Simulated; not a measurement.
RbBr

Input file:

```
crystal:
  lattice:
    - [3.39067452588, 3.39067452588, 0.0]
    - [-3.39067452588, 3.39067452588, 0.0]
    - [0.0, 3.39067452588, 3.44547330609]
  atoms:
    - { symbol: Rb, position: [0.0, 0.0, 0.0] }
    - { symbol: Br, position: [0.5, 0.5, 0.0] }
kpoints:
  mp_grid: { grid: [6, 6, 6] }
scf:
  occupations: { method: fixed }
hamiltonian:
  xc: pbesol
  pseudopotentials: { kind: paw }
relax:
  f_tol: 0.002
  max_steps: 80
  cell: { fix: [a, b, gamma] }
output:
  forces: true
  stress: true
  write_density: true
  write_potential: true
  elf: true
  volumetric_format: npy
```

Launched as:

```sh
dft run input.yaml --threads 1 --pin off --max-ram 3072MiB --backend cpu --events-out ev --progress --plain --runs-dir out
```

Below, planes, directions and counts refer to the conventional cell (a = 4.80 Å, b = 4.80 Å, c = 6.86 Å, α = 90.00°, β = 90.00°, γ = 90.00°).

The fields are those of the run's last geometry, not of the input's.

Space group I4/mmm; changed on purpose from its base cell (in-plane strain -0.01, out-of-plane length and atoms relaxed by PAW).

All numbers below come from DFT, PBEsol, PAW with the program's default frozen-core files, scalar-relativistic; relaxation of cell and atoms.

The density is the valence pseudo-density of a PAW calculation; it isn't the true density close to the nuclei.

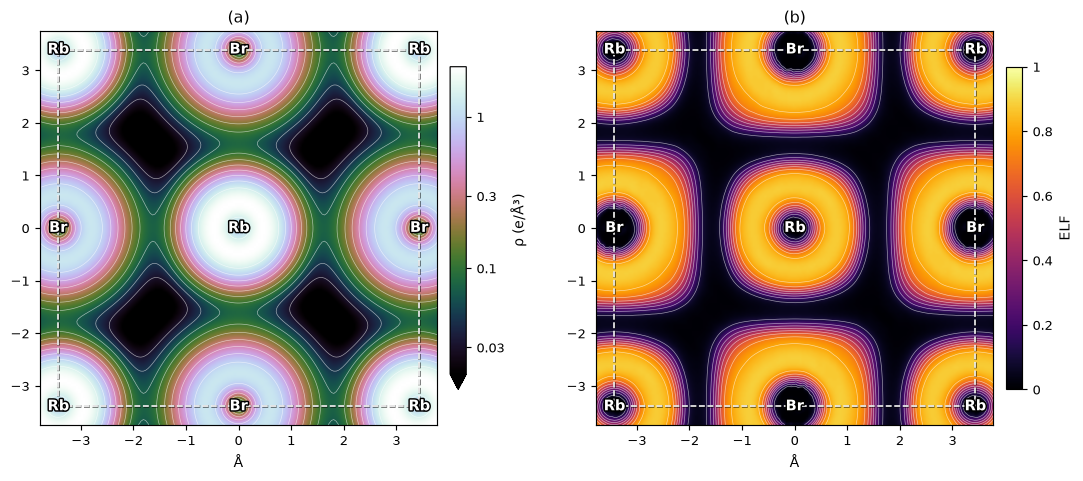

Figure 1. (a) valence charge density (pseudo); (b) ELF on the (11̄0) plane of the conventional cell.

What do the fields say about this system?

Answer. Atoms in the plane: Rb and Br. Rb–Br (3.39 Å): the density is about 0.09 e/Å³ at the midpoint; the ELF is about 0.10 at the midpoint: a largely ionic contact. Between the atoms the lowest density in this plane is 0.01 e/Å³. The features right at Rb lie inside the PAW spheres, where the map follows smoothed inner orbitals and isn't to be read closely.

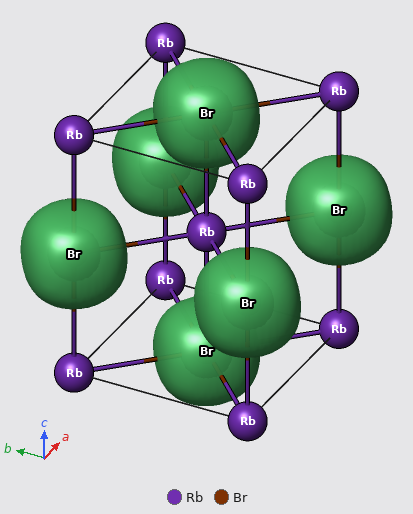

Figure 2. Isosurface of the ELF at 0.75 (green), seen at an oblique angle. Core shells and regions of very low density are left out. Sticks mark near contacts.

Describe the localisation domains.

Answer. The surface consists of two regions wrapped around Br (the valence shell of each), counted in one cell of 4 atoms. Any copies at cell faces, edges or corners count once.

Metal or insulator at this level of theory?

Answer. It is gapped, with a Kohn–Sham gap of 4.3 eV at the computed k-points, an upper bound to the gap of this method.

The PBEsol relaxation behind this (2 atoms in its input) took 3.4 s of wall time on one thread of Intel Xeon 6975P-C (Granite Rapids), with a peak memory of 0.41 GiB. The host was shared with other jobs. The program was a development build.
